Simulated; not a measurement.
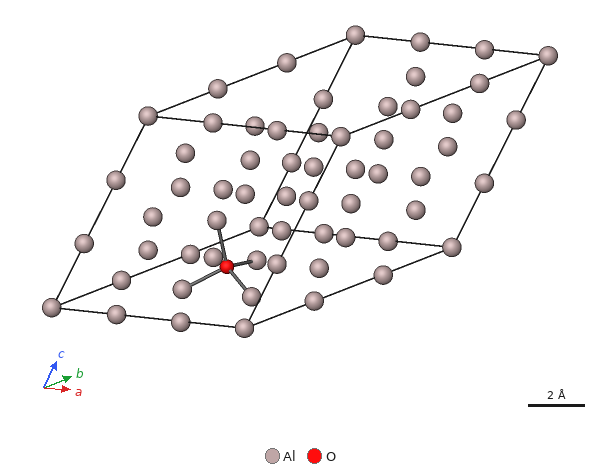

Fig. 1: The starting structure (ball-and-stick view of the cell of the calculation, seen at an oblique angle).

## Nudged elastic band of Al27O (part 1 of 3)

System: Al27O (defect cell, 28 atoms in the cell).
Method: DFT PBE, scalar-relativistic, plane waves, PAW, no spin polarisation.

The structure derives from a Materials Project entry. It belongs to a series of runs on one base structure; here: climbing-image band for the jump of O by 2.03 A.

Input
```yaml
crystal:
  lattice:
    - [0.0, 6.0624313821, -6.0624313821]
    - [-6.0624313821, 0.0, -6.0624313821]
    - [-6.0624313821, 6.0624313821, 0.0]
  atoms:
    - { symbol: Al, position: [0.6679738911, 0.6675729699, -0.0042206205] }
    - { symbol: Al, position: [0.3266623202, 0.6858286631, -0.007195117] }
    - { symbol: Al, position: [0.686135364, 0.3261950224, -0.0071667717] }
    - { symbol: Al, position: [0.0, 0.6677721354, -0.0042123674] }
    - { symbol: Al, position: [0.3267127939, 0.3260413211, -0.0072370383] }
    - { symbol: Al, position: [0.6679707612, 3.48745e-05, -0.0042255787] }
    - { symbol: Al, position: [-0.001592956, 0.3343041267, 0.0007890548] }
    - { symbol: Al, position: [0.3350737482, -0.0023154402, 0.0009362865] }
    - { symbol: Al, position: [-0.001615908, -0.0021183281, 0.0007651708] }
    - { symbol: Al, position: [0.6653286738, 0.6664619216, 0.3331658524] }
    - { symbol: Al, position: [0.3287685273, 0.6677394139, 0.3345663085] }
    - { symbol: Al, position: [0.6681144818, 0.329131659, 0.3341121521] }
    - { symbol: Al, position: [0.0001903561, 0.6677285278, 0.3342808713] }
    - { symbol: Al, position: [0.3265433632, 0.326172258, 0.3524913677] }
    - { symbol: Al, position: [0.668197379, 0.0, 0.3340761063] }
    - { symbol: Al, position: [0.0001068529, 0.3291851734, 0.3342955504] }
    - { symbol: Al, position: [0.3287240195, 0.0003946518, 0.3346007121] }
    - { symbol: Al, position: [-0.0011005401, -0.0013001888, 0.33504327] }
    - { symbol: Al, position: [0.6681428755, 0.6674611445, 0.6666666667] }
    - { symbol: Al, position: [0.3286436808, 0.6678047107, 0.6672377946] }
    - { symbol: Al, position: [0.6680558733, 0.3291280396, 0.6666697884] }
    - { symbol: Al, position: [-0.0012531945, 0.6686219576, 0.6652270428] }
    - { symbol: Al, position: [0.3350324829, 0.3342649426, 0.6643801506] }
    - { symbol: Al, position: [0.669535064, -0.001570275, 0.6649427584] }
    - { symbol: Al, position: [-0.0016871099, 0.3342418605, 0.6645135187] }
    - { symbol: Al, position: [0.3350314861, -0.0022828414, 0.664396845] }
    - { symbol: Al, position: [-0.0013337549, -0.0012372373, 0.6652444909] }
    - { symbol: O, position: [0.4162745393, 0.4161303606, 0.0828032567] }
basis:
  ecutwfc: 420
  xc_grid: 2
kpoints:
  mp_grid: { grid: [3, 3, 3], shift: [0.0, 0.0, 0.0] }
hamiltonian:
  xc: pbe
scf:
  occupations: { method: gaussian, width: 0.1 }
output:
  forces: true
neb:
  images: 5
  f_tol: 0.05
  max_iterations: 70
  order_check: false
  final_atoms:
    - { symbol: Al, position: [0.6732872061, 0.6739586789, 0.0072370383] }
    - { symbol: Al, position: [0.313864636, 0.6738049776, 0.0071667717] }
    - { symbol: Al, position: [0.6733376798, 0.3141713369, 0.007195117] }
    - { symbol: Al, position: [0.001592956, 0.6656958733, -0.0007890548] }
    - { symbol: Al, position: [0.3320261089, 0.3324270301, 0.0042206205] }
    - { symbol: Al, position: [0.6649262518, 0.0023154402, -0.0009362865] }
    - { symbol: Al, position: [0.0, 0.3322278646, 0.0042123674] }
    - { symbol: Al, position: [0.3320292388, -3.48745e-05, 0.0042255787] }
    - { symbol: Al, position: [0.001615908, 0.0021183281, -0.0007651708] }
    - { symbol: Al, position: [0.6649675171, 0.6657350574, 0.3356198494] }
    - { symbol: Al, position: [0.3319441267, 0.6708719604, 0.3333302116] }
    - { symbol: Al, position: [0.6713563192, 0.3321952893, 0.3327622054] }
    - { symbol: Al, position: [0.0016871099, 0.6657581395, 0.3354864813] }
    - { symbol: Al, position: [0.3318571245, 0.3325388555, 0.3333333333] }
    - { symbol: Al, position: [0.6649685139, 0.0022828414, 0.335603155] }
    - { symbol: Al, position: [0.0012531945, 0.3313780424, 0.3347729572] }
    - { symbol: Al, position: [0.330464936, 0.001570275, 0.3350572416] }
    - { symbol: Al, position: [0.0013337549, 0.0012372373, 0.3347555091] }
    - { symbol: Al, position: [0.6734566368, 0.673827742, 0.6475086323] }
    - { symbol: Al, position: [0.3318855182, 0.670868341, 0.6658878479] }
    - { symbol: Al, position: [0.6712314727, 0.3322605861, 0.6654336915] }
    - { symbol: Al, position: [-0.0001068529, 0.6708148266, 0.6657044496] }
    - { symbol: Al, position: [0.3346713262, 0.3335380784, 0.6668341476] }
    - { symbol: Al, position: [0.6712759805, -0.0003946518, 0.6653992879] }
    - { symbol: Al, position: [-0.0001903561, 0.3322714722, 0.6657191287] }
    - { symbol: Al, position: [0.331802621, 0.0, 0.6659238937] }
    - { symbol: Al, position: [0.0011005401, 0.0013001888, 0.66495673] }
    - { symbol: O, position: [0.5837254607, 0.5838696394, -0.0828032567] }
```

Hardware: 4 threads of AMD EPYC (Zen 4), 16 GiB of memory available, shared host.

Run as:
```bash
dft run input.yaml --threads 4 --pin off --max-ram 8192MiB --backend cpu --events-out ev --progress --plain --runs-dir out
```

Log
```
Warning: neb: disabling space-group detection — the band's intermediate images generally break the endpoint symmetry, so no spatial operation reduces the k-mesh or symmetrises the density, except that a semilocal band can use its path's symmetry ahead of convergence; time reversal is kept, so that k and −k are solved as one point where they differ and the mesh holds both, and exact exchange and, on two spinor components, a DFT+U term hold to it where the run has them: on two components no moment then forms, and a state that bears one, which a typed moment (crystal.atoms[].spin; refused beside efield: under a hybrid functional) reaches, can lie lower, under hf by electronvolts; crystal.symmetry.detect: false (a key that needs symmetry detection or time reversal refuses this as the deck is read) with time_reversal: false beside it drops time reversal too
Engine: dft, x86_64-unknown-linux-gnu
Pseudopotentials: kind: paw
Pseudopotential: Al, paw, valence charge 3, recommended cutoff 420 eV (normal), Al.paw
Pseudopotential: O, paw, valence charge 6, recommended cutoff 420 eV (normal), O.paw
Functional definition: PBE
  parameter kappa = 0.804
  parameter beta = 0.06672455060314922
  exchange = pbe_x(kappa = kappa, mu = beta*pi^2/3)
  correlation = pbe_c(beta = beta)
parallel-image band execution: 4 concurrent image workers
NEB image 0
Crystal: 28 atoms, lattice volume = 445.626 Å³
Basis set: ecut = 420 eV, 8657 PW (Γ), exchange–correlation on 120×120×120 points (8 copies of the dense FFT grid, shifted against one another)
Bands: 72, of which v1, the nominal top of the filled ones, is band 44 counted from 1 (43 counted from 0)
Symmetry: 1 space group operations
k-points: 14 of 27 (time reversal used)
Non-local potential: Al, projectors of the file, l = 0: 2, l = 1: 2, l = 2: 1
Non-local potential: O, projectors of the file, l = 0: 2, l = 1: 2, l = 2: 1
PAW form: soft (Blöchl's): semilocal exchange-correlation on the pseudo side does not see the compensation charge
PAW one-centre angular grid: Al, 110 points (default); XC on 64 Gauss nodes
PAW one-centre angular grid: O, 110 points (default); XC on 64 Gauss nodes
Initial density: superposition of atomic densities (neutral atoms: chi_scale 0, normalization atom), corrected by the library's trained network
Initial wavefunctions: pseudopotential atomic-orbital guess
Functional: x = pbe(κ = 0.804, μ = 0.2195149727645171), c = pbe(β = 0.06672455060314922)
SCF iter   1: F=—  HF=-15080.350698 eV  |F-HF|=—  |Δ(HF+E_count)|=         —  Δρ=2.73e-3  dr2=1.91e-1  ethr=1.77e-3  ⟨swp⟩=7.5  Hψ=4833  notcnv=0  defer=24
preconditioner: auto → Kerker (q_TF=auto, 2.078 Å⁻¹)  [metal: Δε(μ)=0.061 eV  Ē_g=7.048 eV  σ=0.100 eV  W_gap=0.34  n_scr=64 (ndim 8)  ℏωp=16.2 eV  f_vac=0.000  D(μ)=10.61/eV (n_scr^D=64)]
SCF iter   2: F=—  HF=-15080.325512 eV  |F-HF|=—  |Δ(HF+E_count)|=   2.52e-2  Δρ=1.54e-3  dr2=6.11e-2  ethr=2.20e-4  ⟨swp⟩=1.0  Hψ=1162  notcnv=0  defer=24
SCF iter   3: F=—  HF=-15080.314324 eV  |F-HF|=—  |Δ(HF+E_count)|=   1.12e-2  Δρ=6.95e-4  dr2=2.24e-3  ethr=7.03e-5  ⟨swp⟩=2.1  Hψ=1167  notcnv=0  defer=24
SCF iter   4: F=—  HF=-15080.313863 eV  |F-HF|=—  |Δ(HF+E_count)|=   4.61e-4  Δρ=2.29e-4  dr2=1.79e-4  ethr=2.57e-6  ⟨swp⟩=2.0  Hψ=1259  notcnv=0  defer=24
SCF iter   5: F=—  HF=-15080.313818 eV  |F-HF|=—  |Δ(HF+E_count)|=   4.48e-5  Δρ=5.30e-5  dr2=1.81e-5  ethr=2.06e-7  ⟨swp⟩=2.9  Hψ=1310  notcnv=0  defer=24
SCF iter   6: F=—  HF=-15080.314071 eV  |F-HF|=—  |Δ(HF+E_count)|=   2.53e-4  Δρ=8.99e-6  dr2=5.95e-7  ethr=2.08e-8  ⟨swp⟩=2.0  Hψ=1332  notcnv=0  defer=24
SCF iter   7: F=-15080.314071 eV  HF=-15080.314071 eV  |F-HF|=6.81e-9  |Δ(HF+E_count)|=   1.33e-7  Δρ=1.26e-6  dr2=1.27e-8  ethr=1.15e-10  ⟨swp⟩=4.0  Hψ=2766  notcnv=0
SCF 1 converged in 7 iterations: F = -15080.314071 eV  dr2 = 1.27e-8
  greatest PAW one-centre occupation: 0.872 electrons in one spin orbital (limit 2), on the O atom at site 27 (counted from 0), in its partial waves of l = 0
NSCF: frozen V_eff on 14 k-points
NEB image 6
SCF iter   1: F=—  HF=-15080.350684 eV  |F-HF|=—  |Δ(HF+E_count)|=         —  Δρ=2.73e-3  dr2=1.91e-1  ethr=1.77e-3  ⟨swp⟩=7.4  Hψ=4828  notcnv=0  defer=24
SCF iter   2: F=—  HF=-15080.325517 eV  |F-HF|=—  |Δ(HF+E_count)|=   2.52e-2  Δρ=1.54e-3  dr2=6.12e-2  ethr=2.20e-4  ⟨swp⟩=1.0  Hψ=1162  notcnv=0  defer=24
SCF iter   3: F=—  HF=-15080.314332 eV  |F-HF|=—  |Δ(HF+E_count)|=   1.12e-2  Δρ=7.01e-4  dr2=2.27e-3  ethr=7.03e-5  ⟨swp⟩=2.1  Hψ=1167  notcnv=0  defer=24
SCF iter   4: F=—  HF=-15080.313862 eV  |F-HF|=—  |Δ(HF+E_count)|=   4.71e-4  Δρ=2.28e-4  dr2=1.79e-4  ethr=2.61e-6  ⟨swp⟩=2.0  Hψ=1259  notcnv=0  defer=24
SCF iter   5: F=—  HF=-15080.313818 eV  |F-HF|=—  |Δ(HF+E_count)|=   4.33e-5  Δρ=5.27e-5  dr2=1.82e-5  ethr=2.05e-7  ⟨swp⟩=2.9  Hψ=1310  notcnv=0  defer=24
SCF iter   6: F=—  HF=-15080.314071 eV  |F-HF|=—  |Δ(HF+E_count)|=   2.53e-4  Δρ=8.92e-6  dr2=5.85e-7  ethr=2.09e-8  ⟨swp⟩=2.0  Hψ=1332  notcnv=0  defer=24
SCF iter   7: F=-15080.314071 eV  HF=-15080.314071 eV  |F-HF|=6.77e-9  |Δ(HF+E_count)|=   1.30e-7  Δρ=1.26e-6  dr2=1.26e-8  ethr=1.15e-10  ⟨swp⟩=4.0  Hψ=2768  notcnv=0
SCF 2 converged in 7 iterations: F = -15080.314071 eV  dr2 = 1.26e-8
[... from here on the iterations of each SCF are left out, up to the last one ...]
NSCF: frozen V_eff on 14 k-points
NEB end point (image 0): max|allowed force component| = 1.405e-2 eV/Å (the criterion of neb.relax_end_points is 1.000e-2)
NEB end point (image 6): max|allowed force component| = 1.405e-2 eV/Å (the criterion of neb.relax_end_points is 1.000e-2)
NEB image 1
preconditioner: auto → Kerker (q_TF=auto, 2.078 Å⁻¹)  [metal: Δε(μ)=0.031 eV  Ē_g=7.049 eV  σ=0.100 eV  W_gap=0.17  n_scr=64 (ndim 8)  ℏωp=16.2 eV  f_vac=0.000  D(μ)=12.26/eV (n_scr^D=64)]
SCF 3 converged in 7 iterations: F = -15079.707951 eV  dr2 = 5.77e-9
NEB image 2
preconditioner: auto → Kerker (q_TF=auto, 2.078 Å⁻¹)  [metal: Δε(μ)=0.018 eV  Ē_g=7.036 eV  σ=0.100 eV  W_gap=0.10  n_scr=64 (ndim 8)  ℏωp=16.2 eV  f_vac=0.000  D(μ)=15.17/eV (n_scr^D=112)]
SCF 4 converged in 7 iterations: F = -15078.350086 eV  dr2 = 2.86e-9
NEB image 3
preconditioner: auto → Kerker (q_TF=auto, 2.078 Å⁻¹)  [metal: Δε(μ)=0.014 eV  Ē_g=7.034 eV  σ=0.100 eV  W_gap=0.08  n_scr=64 (ndim 8)  ℏωp=16.2 eV  f_vac=0.000  D(μ)=12.57/eV (n_scr^D=88)]
SCF 5 converged in 7 iterations: F = -15077.619484 eV  dr2 = 4.99e-9
NEB image 4
SCF 6 converged in 7 iterations: F = -15078.350086 eV  dr2 = 2.87e-9
NEB image 5
SCF 7 converged in 7 iterations: F = -15079.707951 eV  dr2 = 5.75e-9
NEB iter   1: max|band force component| = 5.765e0 eV/Å  barrier→ = 2.6946 eV  barrier← = 2.6946 eV  Δτ_max = 0.0743 Å  (49 SCF iters)
NEB image 1
Initial density: handed on by an earlier stage of this run
Initial wavefunctions: those handed on with the density
preconditioner: auto → Kerker (q_TF=auto, 2.078 Å⁻¹)  [metal: Δε(μ)=0.013 eV  Ē_g=7.029 eV  σ=0.100 eV  W_gap=0.07  n_scr=64 (ndim 8)  ℏωp=16.2 eV  f_vac=0.000  D(μ)=13.36/eV (n_scr^D=112)]
SCF 8 converged in 6 iterations: F = -15079.888180 eV  dr2 = 1.29e-8
NEB image 2
preconditioner: auto → Kerker (q_TF=auto, 2.078 Å⁻¹)  [metal: Δε(μ)=0.035 eV  Ē_g=7.002 eV  σ=0.100 eV  W_gap=0.19  n_scr=64 (ndim 8)  ℏωp=16.2 eV  f_vac=0.000  D(μ)=13.21/eV (n_scr^D=88)]
SCF 9 converged in 6 iterations: F = -15078.989730 eV  dr2 = 7.04e-8
NEB image 3
preconditioner: auto → Kerker (q_TF=auto, 2.078 Å⁻¹)  [metal: Δε(μ)=0.100 eV  Ē_g=6.994 eV  σ=0.100 eV  W_gap=0.45  n_scr=64 (ndim 8)  ℏωp=16.2 eV  f_vac=0.000  D(μ)=10.76/eV (n_scr^D=64)]
SCF 10 converged in 7 iterations: F = -15078.568236 eV  dr2 = 1.13e-8
NEB image 4
SCF 11 converged in 6 iterations: F = -15078.989730 eV  dr2 = 7.04e-8
NEB image 5
SCF 12 converged in 6 iterations: F = -15079.888180 eV  dr2 = 1.29e-8
NEB iter   2: max|band force component| = 2.772e0 eV/Å  barrier→ = 1.7458 eV  barrier← = 1.7458 eV  Δτ_max = 0.0781 Å  (31 SCF iters)
[... from here on the SCF iterations and repeated set-up lines of each step are left out, up to the last step ...]
NEB image 1
SCF 13 converged in 6 iterations: F = -15080.049200 eV  dr2 = 1.22e-8
NEB image 2
SCF 14 converged in 7 iterations: F = -15079.341679 eV  dr2 = 7.11e-10
NEB image 3
SCF 15 converged in 7 iterations: F = -15078.980248 eV  dr2 = 9.59e-10
NEB image 4
SCF 16 converged in 7 iterations: F = -15079.341679 eV  dr2 = 7.11e-10
NEB image 5
SCF 17 converged in 6 iterations: F = -15080.049200 eV  dr2 = 1.22e-8
NEB iter   3: max|band force component| = 9.123e-1 eV/Å  barrier→ = 1.3338 eV  barrier← = 1.3338 eV  Δτ_max = 0.0507 Å  (33 SCF iters)
NEB image 1
SCF 18 converged in 6 iterations: F = -15080.091075 eV  dr2 = 9.63e-9
NEB image 2
SCF 19 converged in 7 iterations: F = -15079.429185 eV  dr2 = 1.43e-9
NEB image 3
SCF 20 converged in 6 iterations: F = -15079.060945 eV  dr2 = 1.21e-8
NEB image 4
SCF 21 converged in 7 iterations: F = -15079.429185 eV  dr2 = 1.43e-9
NEB image 5
SCF 22 converged in 6 iterations: F = -15080.091075 eV  dr2 = 9.65e-9
NEB iter   4: max|band force component| = 2.428e-1 eV/Å  barrier→ = 1.2531 eV  barrier← = 1.2531 eV  CI = image 3  Δτ_max = 0.0150 Å  (32 SCF iters)
NEB image 1
preconditioner: auto → Kerker (q_TF=auto, 2.078 Å⁻¹)  [metal: Δε(μ)=0.018 eV  Ē_g=7.031 eV  σ=0.100 eV  W_gap=0.10  n_scr=64 (ndim 8)  ℏωp=16.2 eV  f_vac=0.000  D(μ)=13.00/eV (n_scr^D=88)]
SCF 23 converged in 5 iterations: F = -15080.094531 eV  dr2 = 2.79e-8
NEB image 2
preconditioner: auto → Kerker (q_TF=auto, 2.078 Å⁻¹)  [metal: Δε(μ)=0.049 eV  Ē_g=7.004 eV  σ=0.100 eV  W_gap=0.27  n_scr=64 (ndim 8)  ℏωp=16.2 eV  f_vac=0.000  D(μ)=13.00/eV (n_scr^D=88)]
SCF 24 converged in 6 iterations: F = -15079.440412 eV  dr2 = 1.20e-9
```
